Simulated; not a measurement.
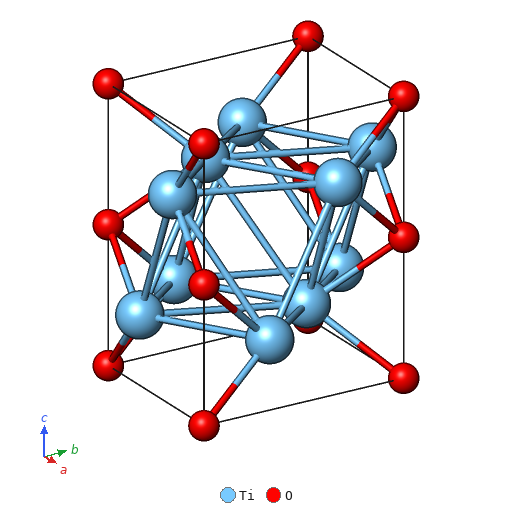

System: Ti₃O, space group P6_3/mcm (No. 193). The picture shows the conventional cell.

The given structure:
```
Ti O
1.0
     5.06549    0.00000    0.00000
    -2.53275    4.38685    0.00000
     0.00000    0.00000    4.84582
Ti O
6 2
Direct
  0.00000 0.67081 0.75000
  0.00000 0.32919 0.25000
  0.67081 0.00000 0.75000
  0.67081 0.67081 0.25000
  0.32919 0.32919 0.75000
  0.32919 0.00000 0.25000
  0.00000 0.00000 0.50000
  0.00000 0.00000 0.00000
```

How it was computed, with an electronic-structure code: third-order Birch-Murnaghan fit to density functional energies at scaled volumes of the given relaxed cell, shape and atoms relaxed at each volume (as far as symmetry leaves them free); energies count from the fitted minimum; plane waves with PAW datasets, Γ-centred k mesh. Level: PBEsol, no spin polarisation.

```json
{"setting": "wave cutoff", "value": "420 eV"}
{"setting": "k mesh", "value": "12×12×8"}
{"setting": "occupations", "value": "Gaussian"}
{"setting": "smearing width", "value": "0.1 eV"}
```

Describe the result: the energy above the minimum against volume. The volume takes the values 11.845, 12.249, 12.653, 13.056, 13.460, 13.864, 14.268, 14.806 Å³/atom.

A third-order Birch–Murnaghan fit gives V0 = 13.46 Å³/atom, B0 = 152 GPa and B′ = 4.0. The energy above the minimum is 113.8 meV/atom at volume 11.845 Å³/atom and 54.4 meV/atom at 14.806 Å³/atom; the lowest computed point is at volume 13.460 Å³/atom (0.0 meV/atom), and no other minimum shows. The solid is metallic at every point.

| volume (Å³/atom) | energy above the minimum (meV/atom) |
| --- | --- |
| 11.845 | 113.8 |
| 12.249 | 60.6 |
| 12.653 | 25.5 |
| 13.056 | 6.0 |
| 13.460 | 0.0 |
| 13.864 | 5.5 |
| 14.268 | 20.9 |
| 14.806 | 54.4 |

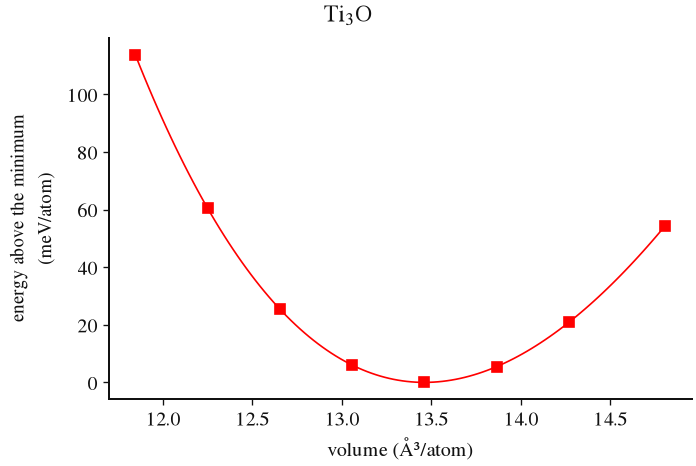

Caveats: no spin polarisation, a magnetic state may lie lower.

Wall-clock times with 8 atoms in the input, where recorded: PBEsol fixed-volume relaxation (7 runs), 56 to 81 s each; PBEsol cell relaxation, 2.6 min. They ran on 2 threads of Intel Xeon Platinum 8488C (Sapphire Rapids). Launch command: `dft run input.yaml --threads 2 --pin off --max-ram 5120MiB --backend cpu --events-out ev --progress --plain --runs-dir out`. This isn't a like-for-like benchmark. The hosts were shared, and the program was a development build.
